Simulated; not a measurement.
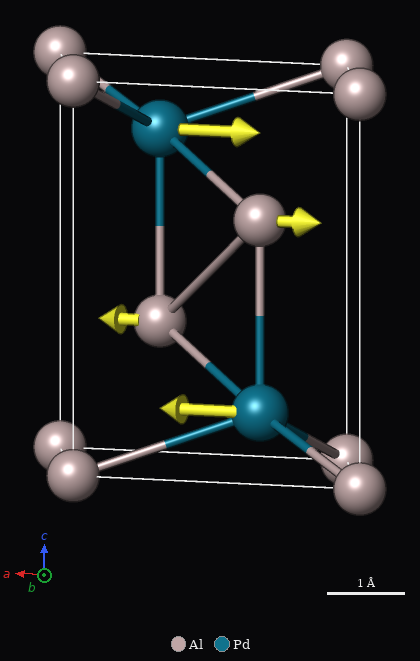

One vibrational mode of crystalline Al3Pd2 at the zone centre. Displacements are drawn as yellow arrows; their common scale and sign are arbitrary. A ball-and-stick model of the cell of the calculation, seen from a free direction.

Theory: DFT PBE, scalar-relativistic, plane waves, PAW.

Input file:
```yaml
crystal:
  lattice:
    - [4.2492063746, 2.9e-09, 0.0]
    - [-2.1246031898, 3.6799206649, 0.0]
    - [0.0, 0.0, 5.201942949]
  atoms:
    - { symbol: Al, position: [0.0, 0.0, 0.0] }
    - { symbol: Al, position: [0.3333333333, 0.6666666667, 0.6452224351] }
    - { symbol: Al, position: [0.6666666667, 0.3333333333, 0.3547775649] }
    - { symbol: Pd, position: [0.3333333333, 0.6666666667, 0.1575540716] }
    - { symbol: Pd, position: [0.6666666667, 0.3333333333, 0.8424459284] }
basis:
  ecutwfc: 420
kpoints:
  mp_grid: { grid: [12, 12, 8] }
hamiltonian:
  xc: pbe
scf:
  occupations: { method: fermi_dirac, width: 0.15 }
output:
  eigenvalues: true
phonons:
  method: dfpt
  eigenvectors: true
  qmesh: [2, 2, 1]
  temperatures: { t_max: 1000, t_step: 100 }
  qpath:
    path:
      - [[0.0, 0.0, 0.0], [0.5, 0.0, 0.0], [0.33333333, 0.33333333, 0.0], [0.0, 0.0, 0.0], [0.0, 0.0, 0.5], [0.5, 0.0, 0.5], [0.33333333, 0.33333333, 0.5], [0.0, 0.0, 0.5]]
      - [[0.5, 0.0, 0.5], [0.5, 0.0, 0.0]]
      - [[0.33333333, 0.33333333, 0.5], [0.33333333, 0.33333333, 0.0]]
    npoints: 8
```

Command:
```bash
dft run input.yaml --threads 1 --pin off --max-ram 2560MiB --backend cpu --events-out ev --progress --plain --runs-dir out
```

The frequencies depend somewhat on the k-mesh and the smearing.

> Give the symmetry, activity and frequency of this mode.

This is the E_g mode (doubly degenerate; one member of the set is drawn) at 137 cm⁻¹, the lowest optical level, Raman-active by symmetry. The Al (1a) atoms stay at rest; atoms of one kind move against one another, with no net shift of any sublattice; the kinetic energy is shared as Pd 93 %, Al 7 %.

Time and hardware: the PBE phonon run behind this took 18 min (wall time) on one thread of Arm Neoverse V1, with a peak memory of 1.6 GiB. The host was shared with other jobs. The program was a development build.
